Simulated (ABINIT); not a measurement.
**Geometry relaxation, with input and output: YbP (part 1 of 3)**

The run: geometry relaxation of YbP (2 atoms in the cell). Method and program: Kohn-Sham DFT of a periodic cell, LDA, JTH PAW LDA v2.0, spin-polarised (ABINIT 10.8.3).

The structure derives from an entry of the Crystallography Open Database.

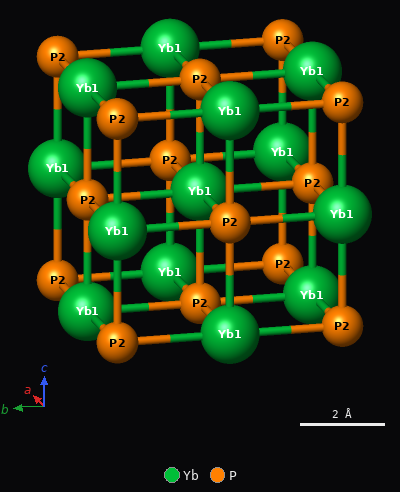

Fig. 1: The input geometry (ball-and-stick view of the cell 4 times as large as that of the calculation, set on its symmetry axes, seen at an oblique angle; atoms are numbered from 1 in the order of the input). An atom can appear more than once, as a periodic image.

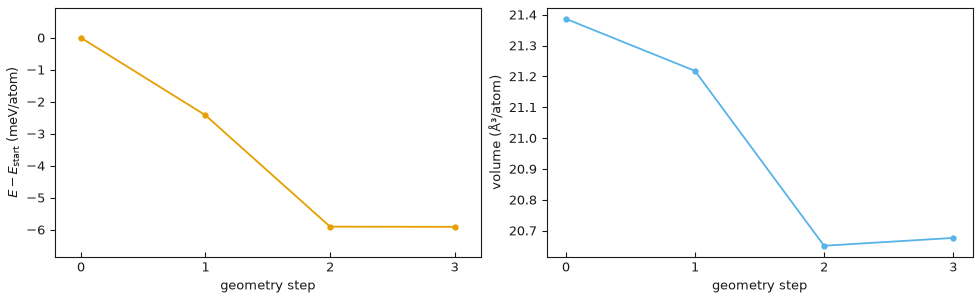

Fig. 2: Progress of the relaxation, step by step (steps are counted from 0).

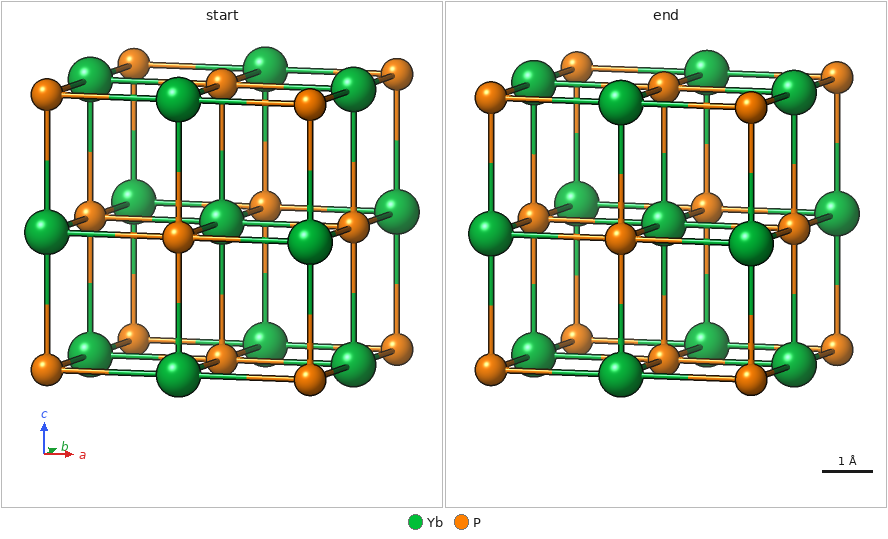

Fig. 3: Before (left) and after (right) the relaxation, at one scale (ball-and-stick view of the cell 4 times as large as that of the calculation, set on its symmetry axes, seen slightly off an axis). No atom moves by more than 0.005 Å relative to the cell. Cell: a = b = c 5.551 → 5.489 Å (−1.1 %). Volume −3.3 %. Distances before and after: Yb1–P2 2.776 → 2.745 Å. The space group stays Fm-3m (No. 225). After 3 geometry steps the energy has fallen by 5.9 meV per atom. All forces vanish by symmetry, so only the cell relaxes. (Atoms are counted from 1 in the order of the input.)

The input and output of the run follow.

Input:
```
# Pseudopotentials
pp_dirpath "./"
pseudos "Yb.LDA_PW-JTH.xml, P.LDA_PW-JTH.xml"

# Structure
acell 7.4181261303 7.4181261303 7.4181261303
rprim
     0.0000000000     0.7071067812     0.7071067812
     0.7071067812     0.0000000000     0.7071067812
     0.7071067812     0.7071067812     0.0000000000
ntypat 2
znucl 70 15
natom 2
typat 1 2
chkprim 0
chksymtnons 0
tolsym 1.0e-6
xred
            1/2            1/2            1/2
            0.0            0.0            0.0

# Plane-wave basis
ecut 544.227725 eV
pawecutdg 40.0
ecutsm 0.5

# k points
kptopt 1
ngkpt 6 6 6
nshiftk 1
shiftk 0.0 0.0 0.0

# Exchange and correlation
ixc 7

# Bands and occupations
nband 22
occopt 3
tsmear 0.05 eV

# Spin
nsppol 2
spinat
     0.0000000000     0.0000000000     1.0000000000
     0.0000000000     0.0000000000     0.0000000000

# SCF cycle
nstep 80
tolvrs 1.0e-10

# Output
iomode 3
prteig 0
prtebands 0
prtwf 0
prtden 0

# Relaxation
ionmov 2
optcell 2
ntime 50
tolmxf 2.0e-5
dilatmx 1.08
```

Command:
```bash
abinit run.abi > log 2>&1
```

What the program printed:
```
.Version 10.8.3 of ABINIT
 Symmetries : space group Fm -3 m (#225); Bravais cF (face-center cubic)
================================================================================
 Values of the parameters that define the memory need of the present run
     intxc =       0    ionmov =       2      iscf =      17    lmnmax =      32
     lnmax =       8     mgfft =      36  mpssoang =       4    mqgrid =    3001
     natom =       2  nloc_mem =       2    nspden =       2   nspinor =       1
    nsppol =       2      nsym =      48    n1xccc =       1    ntypat =       2
    occopt =       3   xclevel =       1
       mpw =        1564          nfft =       46656          nkpt =          16
 PAW method is used; the additional fine FFT grid is defined by:
   mgfftf=        48    nfftf =    110592
================================================================================
================================================================================

--------------------------------------------------------------------------------
------------- Echo of variables that govern the present computation ------------
--------------------------------------------------------------------------------
 -outvars: echo values of preprocessed input variables --------
            acell      7.4181261303E+00  7.4181261303E+00  7.4181261303E+00 Bohr
              amu      1.73040000E+02  3.09737620E+01
          chkprim           0
      chksymtnons           0
          dilatmx      1.08000000E+00
             ecut      2.00000000E+01 Hartree
           ecutsm      5.00000000E-01 Hartree
           ionmov           2
              ixc           7
         kptrlatt        6    0    0      0    6    0      0    0    6
          kptrlen      4.45087568E+01
            natom           2
            nband          22
            ngfft          36      36      36
          ngfftdg          48      48      48
             nkpt          16
           nspden           2
           nsppol           2
            nstep          80
             nsym          48
            ntime          50
           ntypat           2
           occopt           3
          optcell           2
        pawecutdg      4.00000000E+01 Hartree
           prtden           0
        prtebands           0
           prteig           0
            prtwf           0
            rprim      0.0000000000E+00  7.0710678120E-01  7.0710678120E-01
                       7.0710678120E-01  0.0000000000E+00  7.0710678120E-01
                       7.0710678120E-01  7.0710678120E-01  0.0000000000E+00
          spgroup         225
           spinat      0.0000000000E+00  0.0000000000E+00  1.0000000000E+00
                       0.0000000000E+00  0.0000000000E+00  0.0000000000E+00
           tolmxf      2.00000000E-05
           tolsym      1.00000000E-06
           tolvrs      1.00000000E-10
           tsmear      1.83746611E-03 Hartree
            typat      1  2
           useylm           1
           xangst      2.7757499982E+00  2.7757499982E+00  2.7757499982E+00
                       0.0000000000E+00  0.0000000000E+00  0.0000000000E+00
            xcart      5.2454072905E+00  5.2454072905E+00  5.2454072905E+00
                       0.0000000000E+00  0.0000000000E+00  0.0000000000E+00
             xred      5.0000000000E-01  5.0000000000E-01  5.0000000000E-01
                       0.0000000000E+00  0.0000000000E+00  0.0000000000E+00
            znucl       70.00000   15.00000

================================================================================

 chkinp: Checking input parameters for consistency.

================================================================================
== DATASET  1 ==================================================================

--- !DatasetInfo
iteration_state: {dtset: 1, }
dimensions: {natom: 2, nkpt: 16, mband: 22, nsppol: 2, nspinor: 1, nspden: 2, mpw: 1564, }
cutoff_energies: {ecut:  20.0, pawecutdg:  40.0, }
electrons: {nelect:   2.90000000E+01, charge:   0.00000000E+00, occopt:   3.00000000E+00, tsmear:   1.83746611E-03, }
meta: {optdriver: 0, ionmov: 2, optcell: 2, iscf: 17, paral_kgb: 0, }
...

 Exchange-correlation functional for the present dataset will be:
  LDA: Perdew-Wang 92 LSD fit to Ceperley-Alder data - ixc=7
  J.P.Perdew and Y.Wang, PRB 45, 13244 (1992)

 Real(R)+Recip(G) space primitive vectors, cartesian coordinates (Bohr,Bohr^-1):
 R(1)=  0.0000000  5.2454073  5.2454073  G(1)= -0.0953215  0.0953215  0.0953215
 R(2)=  5.2454073  0.0000000  5.2454073  G(2)=  0.0953215 -0.0953215  0.0953215
 R(3)=  5.2454073  5.2454073  0.0000000  G(3)=  0.0953215  0.0953215 -0.0953215
 Unit cell volume ucvol=  2.8864739E+02 bohr^3
 Angles (23,13,12)=  6.00000000E+01  6.00000000E+01  6.00000000E+01 degrees

 Coarse grid specifications (used for wave-functions):

 getcut: wavevector=  0.0000  0.0000  0.0000  ngfft=  36  36  36
         ecut(hartree)=     23.328   => boxcut(ratio)=   2.23205

 getcut : COMMENT -
  Note that boxcut > 2.2 ; recall that boxcut=Gcut(box)/Gcut(sphere) = 2
  is sufficient for exact treatment of convolution.
  Such a large boxcut is a waste : you could raise ecut
  e.g. ecut=   29.055365 Hartrees makes boxcut=2

 Fine grid specifications (used for densities):

 getcut: wavevector=  0.0000  0.0000  0.0000  ngfft=  48  48  48
         ecut(hartree)=     46.656   => boxcut(ratio)=   2.10440

--- Pseudopotential description ------------------------------------------------
- pspini: atom type   1  psp file is ./Yb.LDA_PW-JTH.xml
 Pseudopotential format is: paw10
 basis_size (lnmax)=  8 (lmn_size= 32), orbitals=   0   0   1   1   2   2   3   3
 Spheres core radius: rc_sph= 2.50225171
 Shapefunction is SIN type: shapef(r)=[sin(pi*r/rshp)/(pi*r/rshp)]**2
 Radius for shape functions =  2.30948513
 Compensation charge density is not taken into account in XC energy/potential

- pspini: atom type   2  psp file is ./P.LDA_PW-JTH.xml
 Pseudopotential format is: paw10
 basis_size (lnmax)=  4 (lmn_size=  8), orbitals=   0   0   1   1
 Spheres core radius: rc_sph= 1.60765221
 Shapefunction is SIN type: shapef(r)=[sin(pi*r/rshp)/(pi*r/rshp)]**2
 Radius for shape functions =  1.60765221
 Compensation charge density is not taken into account in XC energy/potential

   2.71592499E+03                                ecore*ucvol(ha*bohr**3)
--------------------------------------------------------------------------------

================================================================================

=== [ionmov= 2] Broyden-Fletcher-Goldfarb-Shanno method (forces)
================================================================================

--- Iteration: ( 1/50) Internal Cycle: (1/1)
--------------------------------------------------------------------------------

---SELF-CONSISTENT-FIELD CONVERGENCE--------------------------------------------

--- !BeginCycle
iteration_state: {dtset: 1, itime: 1, icycle: 1, }
solver: {iscf: 17, nstep: 80, nline: 4, wfoptalg: 10, }
tolerances: {tolvrs: 1.00E-10, }
...

     iter   Etot(hartree)      deltaE(h)  residm     nres2   difmagsph maxmagsph
 ETOT  1  -253.51334460132    -2.535E+02 1.568E+01 7.044E+02 6.864E-01 6.864E-01
 ETOT  2  -261.02571062858    -7.512E+00 2.141E-01 1.102E+03 4.963E-01 1.901E-01
 ETOT  3  -256.01476263474     5.011E+00 2.115E-01 2.497E+02 1.766E-01 1.350E-02
 ETOT  4  -255.62220772661     3.926E-01 4.746E-02 1.161E+02 3.092E-03 1.226E-02
 ETOT  5  -256.06514374348    -4.429E-01 1.238E+00 1.233E+03 4.303E-01 4.426E-01
 ETOT  6  -255.13011163740     9.350E-01 3.231E+00 8.798E+00 4.306E-01 1.274E-02
 ETOT  7  -255.54573828156    -4.156E-01 2.668E+00 7.118E+01 7.484E-03 1.033E-02
 ETOT  8  -255.25540778346     2.903E-01 1.032E+00 3.070E+01 5.663E-03 5.135E-03
 ETOT  9  -255.19117265155     6.424E-02 2.774E-02 1.682E+01 3.247E-03 6.028E-03
 ETOT 10  -255.18741667926     3.756E-03 1.769E-02 1.362E+01 4.607E-03 3.028E-03
 ETOT 11  -255.17779416473     9.623E-03 2.736E-03 1.187E+01 6.891E-04 2.339E-03
 ETOT 12  -255.16052602507     1.727E-02 1.540E-02 7.979E+00 1.309E-03 3.648E-03
 ETOT 13  -255.15802154315     2.504E-03 2.727E-03 6.688E+00 3.069E-04 3.812E-03
 ETOT 14  -255.14474881030     1.327E-02 1.241E-01 2.753E+00 2.306E-02 2.687E-02
 ETOT 15  -255.14156800627     3.181E-03 7.156E-03 5.318E-01 1.352E-02 1.335E-02
 ETOT 16  -255.15186071392    -1.029E-02 6.041E-02 5.465E+00 1.206E-02 1.288E-03
 ETOT 17  -255.14160258597     1.026E-02 5.477E-02 2.894E-01 1.254E-02 1.383E-02
 ETOT 18  -255.14198877953    -3.862E-04 1.696E-03 3.849E-01 3.033E-03 1.079E-02
 ETOT 19  -255.14214805642    -1.593E-04 2.085E-04 4.946E-01 1.500E-03 9.294E-03
 ETOT 20  -255.14147612901     6.719E-04 3.477E-03 2.253E-02 7.225E-03 2.069E-03
 ETOT 21  -255.14145798283     1.815E-05 6.803E-04 3.053E-03 4.233E-04 1.646E-03
 ETOT 22  -255.14146411904    -6.136E-06 1.119E-04 2.431E-03 7.237E-04 9.223E-04
 ETOT 23  -255.14146056373     3.555E-06 1.699E-04 3.208E-05 5.204E-04 4.019E-04
 ETOT 24  -255.14146069905    -1.353E-07 8.573E-05 4.180E-05 2.270E-04 1.748E-04
 ETOT 25  -255.14146065844     4.061E-08 6.208E-05 1.037E-05 1.926E-05 1.636E-04
 ETOT 26  -255.14146066164    -3.200E-09 4.185E-05 3.132E-06 9.954E-05 6.407E-05
 ETOT 27  -255.14146065987     1.772E-09 3.453E-05 3.196E-06 4.274E-06 6.775E-05
 ETOT 28  -255.14146066435    -4.480E-09 1.846E-05 2.716E-07 4.182E-05 2.592E-05
 ETOT 29  -255.14146066646    -2.104E-09 2.143E-05 6.974E-07 3.512E-05 9.202E-06
 ETOT 30  -255.14146066598     4.778E-10 1.063E-05 3.203E-08 1.694E-06 1.014E-05
 ETOT 31  -255.14146066617    -1.960E-10 1.314E-05 1.041E-08 1.483E-06 8.656E-06
 ETOT 32  -255.14146066616     9.976E-12 6.538E-06 4.600E-10 5.431E-06 3.225E-06
 ETOT 33  -255.14146066617    -1.026E-11 8.058E-06 2.320E-09 2.433E-06 7.915E-07
 ETOT 34  -255.14146066617     2.700E-12 4.035E-06 1.814E-10 8.264E-07 2.705E-07
 ETOT 35  -255.14146066617    -7.674E-13 4.950E-06 1.671E-10 1.190E-07 1.515E-07
 ETOT 36  -255.14146066617    -1.194E-12 2.496E-06 5.942E-12 2.071E-07 1.711E-07

 At SCF step   36       nres2   =  5.94E-12 < tolvrs=  1.00E-10 =>converged.

 Cartesian components of stress tensor (hartree/bohr^3)
  sigma(1 1)=  8.78700250E-05  sigma(3 2)=  0.00000000E+00
  sigma(2 2)=  8.78700250E-05  sigma(3 1)=  0.00000000E+00
  sigma(3 3)=  8.78700250E-05  sigma(2 1)=  0.00000000E+00

--- !ResultsGS
iteration_state: {dtset: 1, itime: 1, icycle: 1, }
comment   : Summary of ground state results
lattice_vectors:
- [  0.0000000,   5.2454073,   5.2454073, ]
- [  5.2454073,   0.0000000,   5.2454073, ]
- [  5.2454073,   5.2454073,   0.0000000, ]
lattice_lengths: [   7.41813,    7.41813,    7.41813, ]
lattice_angles: [ 60.000,  60.000,  60.000, ] # degrees, (23, 13, 12)
lattice_volume:   2.8864739E+02
convergence: {deltae: -1.194E-12, res2:  5.942E-12, residm:  2.496E-06, diffor: null, }
etotal    :  -2.55141461E+02
entropy   :   0.00000000E+00
fermie    :   1.52821830E-01
cartesian_stress_tensor: # hartree/bohr^3
- [  8.78700250E-05,   0.00000000E+00,   0.00000000E+00, ]
- [  0.00000000E+00,   8.78700250E-05,   0.00000000E+00, ]
- [  0.00000000E+00,   0.00000000E+00,   8.78700250E-05, ]
pressure_GPa:  -2.5852E+00
xred      :
- [  5.0000E-01,   5.0000E-01,   5.0000E-01, Yb]
- [  0.0000E+00,   0.0000E+00,   0.0000E+00,  P]
cartesian_forces: # hartree/bohr
- [ -0.00000000E+00,  -0.00000000E+00,  -0.00000000E+00, ]
- [ -0.00000000E+00,  -0.00000000E+00,  -0.00000000E+00, ]
force_length_stats: {min:   0.00000000E+00, max:   0.00000000E+00, mean:   0.00000000E+00, }
...

 Integrated electronic and magnetization densities in atomic spheres:
```

Timing: the LDA cell relaxation behind this (2 atoms in its input) took 5.9 min on one thread of Intel Xeon Platinum 8488C (Sapphire Rapids). The host was shared with other jobs.
